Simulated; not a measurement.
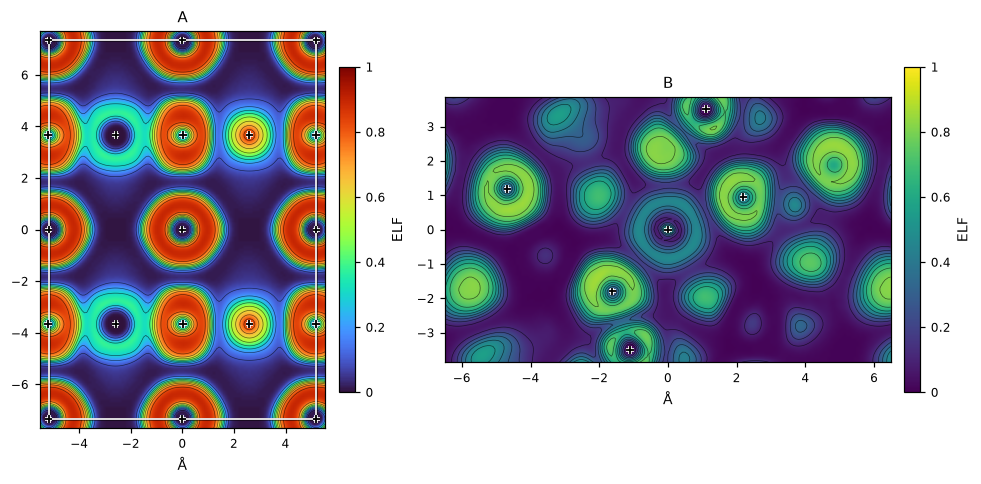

The electron localisation function of 2 systems, each on a plane through atoms (crosses mark nuclei in the plane).

Theory: DFT LDA, scalar-relativistic, plane waves, PAW.

System 1: NaBiW$_{2}$O$_{8}$, the (111) plane of the conventional cell. Space group I-4; a structure from a database of computed crystals, not necessarily the ambient phase.

```yaml
crystal:
  lattice:
    - [5.20594, 0.00000, 0.00000]
    - [0.00000, 5.20594, 0.00000]
    - [0.00000, 0.00000, 11.09633]
  atoms:
    - { symbol: Na, position: [0.00000, 0.00000, 0.50000] }
    - { symbol: Na, position: [0.50000, 0.50000, 0.00000] }
    - { symbol: Bi, position: [0.50000, 0.00000, 0.25000] }
    - { symbol: Bi, position: [0.00000, 0.50000, 0.75000] }
    - { symbol: W, position: [0.00000, 0.00000, 0.00000] }
    - { symbol: W, position: [0.50000, 0.50000, 0.50000] }
    - { symbol: W, position: [0.00000, 0.50000, 0.25000] }
    - { symbol: W, position: [0.50000, 0.00000, 0.75000] }
    - { symbol: O, position: [0.65912, 0.26365, 0.41029] }
    - { symbol: O, position: [0.15912, 0.76365, 0.91029] }
    - { symbol: O, position: [0.34088, 0.73635, 0.41029] }
    - { symbol: O, position: [0.84088, 0.23635, 0.91029] }
    - { symbol: O, position: [0.76215, 0.33628, 0.16287] }
    - { symbol: O, position: [0.26215, 0.83628, 0.66287] }
    - { symbol: O, position: [0.23785, 0.66372, 0.16287] }
    - { symbol: O, position: [0.73785, 0.16372, 0.66287] }
    - { symbol: O, position: [0.33628, 0.23785, 0.83713] }
    - { symbol: O, position: [0.83628, 0.73785, 0.33713] }
    - { symbol: O, position: [0.16372, 0.26215, 0.33713] }
    - { symbol: O, position: [0.66372, 0.76215, 0.83713] }
    - { symbol: O, position: [0.23635, 0.15912, 0.08971] }
    - { symbol: O, position: [0.73635, 0.65912, 0.58971] }
    - { symbol: O, position: [0.26365, 0.34088, 0.58971] }
    - { symbol: O, position: [0.76365, 0.84088, 0.08971] }
```

System 2: Cs$_{2}$AgSbCl$_{6}$, the (110) plane of the conventional cell. Space group Fm-3m.

```xyz
40
Lattice="10.3839 0.0000 0.0000 0.0000 10.3839 0.0000 0.0000 0.0000 10.3839" Properties=species:S:1:pos:R:3 pbc="T T T"
Cs    2.5960    2.5960    2.5960
Cs    7.7879    7.7879    2.5960
Cs    7.7879    2.5960    7.7879
Cs    2.5960    7.7879    7.7879
Cs    7.7879    2.5960    2.5960
Cs    2.5960    7.7879    2.5960
Cs    2.5960    2.5960    7.7879
Cs    7.7879    7.7879    7.7879
Ag    5.1919    0.0000    0.0000
Ag    0.0000    5.1919    0.0000
Ag    0.0000    0.0000    5.1919
Ag    5.1919    5.1919    5.1919
Sb    0.0000    0.0000    0.0000
Sb    5.1919    5.1919    0.0000
Sb    5.1919    0.0000    5.1919
Sb    0.0000    5.1919    5.1919
Cl    2.6137    0.0000    0.0000
Cl    7.8056    5.1919    0.0000
Cl    7.8056    0.0000    5.1919
Cl    2.6137    5.1919    5.1919
Cl    0.0000    2.6137    0.0000
Cl    5.1919    7.8056    0.0000
Cl    5.1919    2.6137    5.1919
Cl    0.0000    7.8056    5.1919
Cl    7.7701    0.0000    0.0000
Cl    2.5782    5.1919    0.0000
Cl    2.5782    0.0000    5.1919
Cl    7.7701    5.1919    5.1919
Cl    5.1919    2.5782    0.0000
Cl    0.0000    7.7701    0.0000
Cl    0.0000    2.5782    5.1919
Cl    5.1919    7.7701    5.1919
Cl    0.0000    0.0000    2.6137
Cl    5.1919    5.1919    2.6137
Cl    5.1919    0.0000    7.8056
Cl    0.0000    5.1919    7.8056
Cl    5.1919    0.0000    2.5782
Cl    0.0000    5.1919    2.5782
Cl    0.0000    0.0000    7.7701
Cl    5.1919    5.1919    7.7701
```

Which map belongs to which system?

Panel A is system 2, Cs$_{2}$AgSbCl$_{6}$: the plane holds Cs, Ag, Sb and Cl. Ag–Cl (2.58 Å): the ELF peaks at about 0.85 in the valence shell of Cl, 0.7 Å from its nucleus, and drops to about 0.15 between the two atoms (no localised pair shows between them). Panel B is system 1, NaBiW$_{2}$O$_{8}$: the plane holds Bi, W and O. W–O (1.79 Å): the ELF peaks at about 0.80 in the valence shell of O, 0.5 Å from its nucleus, and drops to about 0.35 between the two atoms.

Of two timed runs behind this (LDA single point; inputs of 10 to 12 atoms), the shorter needed 71 s of wall time and the longer 2.3 min, on 4 threads of Arm Neoverse N1. Launch command: `dft run input.yaml --threads 4 --pin off --max-ram 10240MiB --backend cpu --events-out ev --progress --plain --runs-dir out`. The hosts were shared with other jobs. The program was a development build.
